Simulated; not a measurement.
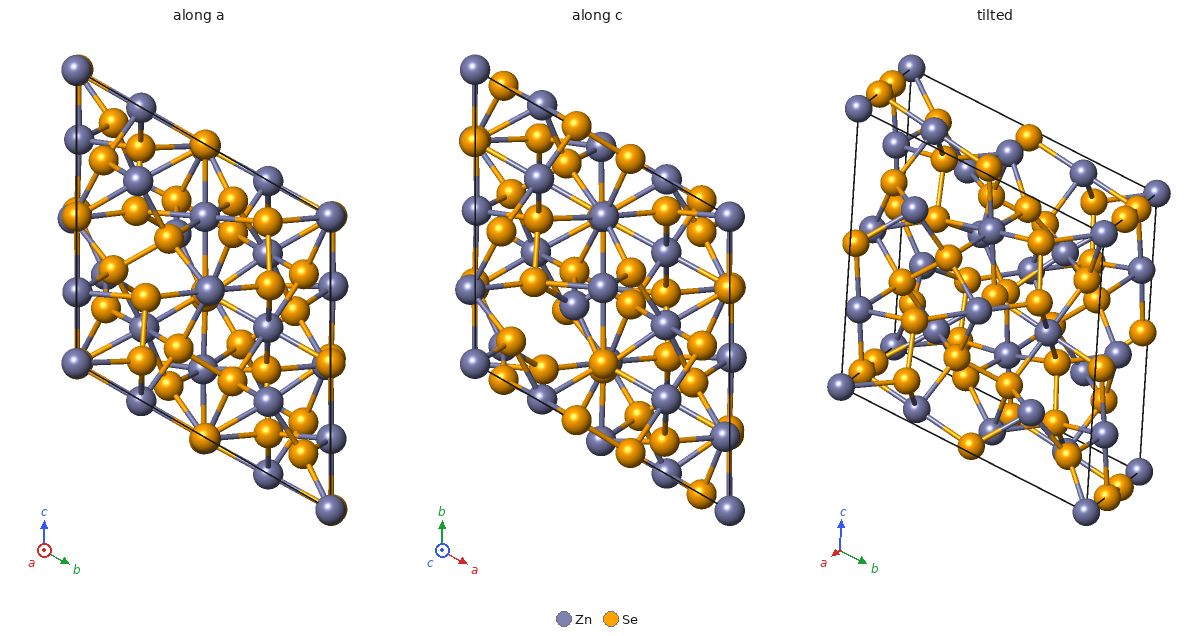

The crystal in a ball-and-stick representation, seen along the a axis, along the c axis and slightly off an axis. The parallelepiped is the simulation cell. Cell: a = 11.023 Å, b = 11.023 Å, c = 11.023 Å, α = 109.47°, β = 109.47°, γ = 109.47°.

Description:

- The stoichiometry is Zn$_{17}$Se$_{32}$.
- It has 49 atoms to the cell (17 Zn, 32 Se).
- The bonds build a three-dimensional framework.

Provenance: a structure listed in the Materials Project, repeated into a supercell with a point defect put in. The atoms were relaxed in a fixed cell with DFT PBE, scalar-relativistic, plane waves, PAW.

Time and hardware: the PBE relaxation behind this (49 atoms in its input) took 6.2 min of wall time on 4 threads of Intel Xeon Platinum 8375C (Ice Lake), with a peak memory of 8 GiB. The host was shared, and the program was a development build.
